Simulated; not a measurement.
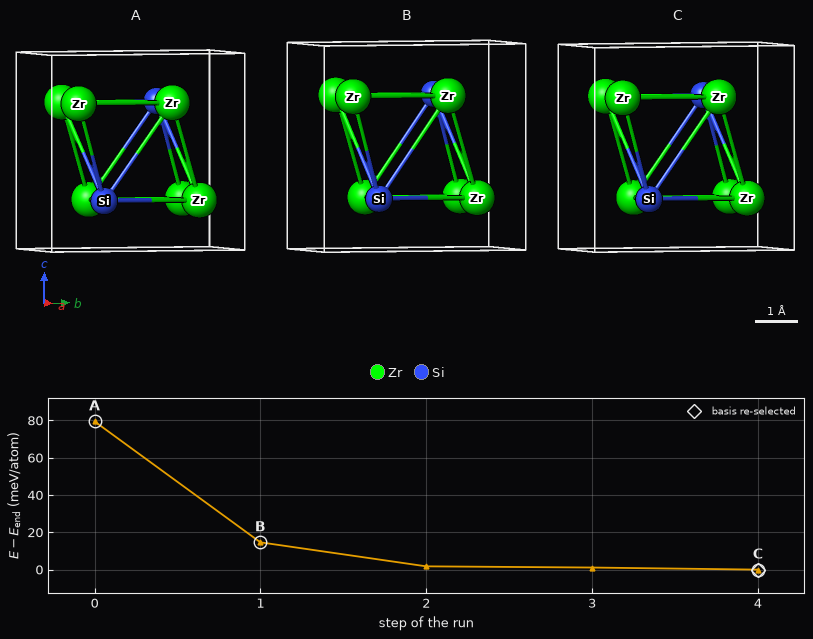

Frames of a relaxation of a crystal of Zr₃Si (a generated structure, set up in P6_3/mmc) (coarse preliminary run), marked on the history of the run. The picture is a ball-and-stick view of the cell of the calculation, seen from a free direction.

Case: Ti → Zr on all its sites, cell and atoms relaxed.

The calculation used DFT r2SCAN, scalar-relativistic, plane waves, PAW. Settings: plane-wave cutoff 500 eV; k-point mesh 6 × 6 × 4; occupations gaussian; smearing width 0.1 eV; no spin polarisation; cell and atoms relaxed; force threshold 0.05 eV/Å; at most 60 steps.

> Describe the path.

The largest moves relative to the cell, 0.010 Å, are those of Zr atoms. Si stays in place. The volume changes by +10.8 %, with a = b 5.920 → 6.112 Å (+3.2 %), c 4.737 → 4.926 Å (+4.0 %). Some distances before and after: Zr–Zr 3.052 → 3.168 Å, Zr–Zr 2.952 → 3.068 Å, Si–Zr 2.890 → 2.992 Å, Si–Zr 2.960 → 3.057 Å. The space group stays P6_3/mmc (No. 194). Over 3 accepted moves (4 points after the start) the energy falls by 79.5 meV per atom. Largest force component: 0.34 eV/Å at the start, 0.045 eV/Å at the end. Pressure: 14.00 GPa at the start and −0.15 GPa at the end. At 1 point the geometry stayed and the basis and grid were re-selected for the new cell (energy shift of 1.1 meV per atom at most each time). Cost: 47 s on 2 threads of Arm Neoverse V2, with other jobs on the host, peak memory 0.84 GiB. Energy changes below include the shifts from bases selected anew. From step 0 to 1: Zr atoms move most (0.05 Å), volume +14.2 %, energy −64.8 meV per atom. From step 1 to 4: Zr atoms move most (0.04 Å), volume −2.9 %, energy −14.6 meV per atom.

```tsv
step	E − E(0), meV/atom	largest force component, eV/Å	pressure, GPa	volume, Å³/atom	note
0	0.00	0.3388	14.00	17.972	
1	-64.84	0.5410	-3.26	20.521	
2	-77.72	0.1782	-0.28	19.939	
3	-78.36	0.0446	-0.17	19.921	
4	-79.48	0.0449	-0.15	19.921	same geometry, new basis
```
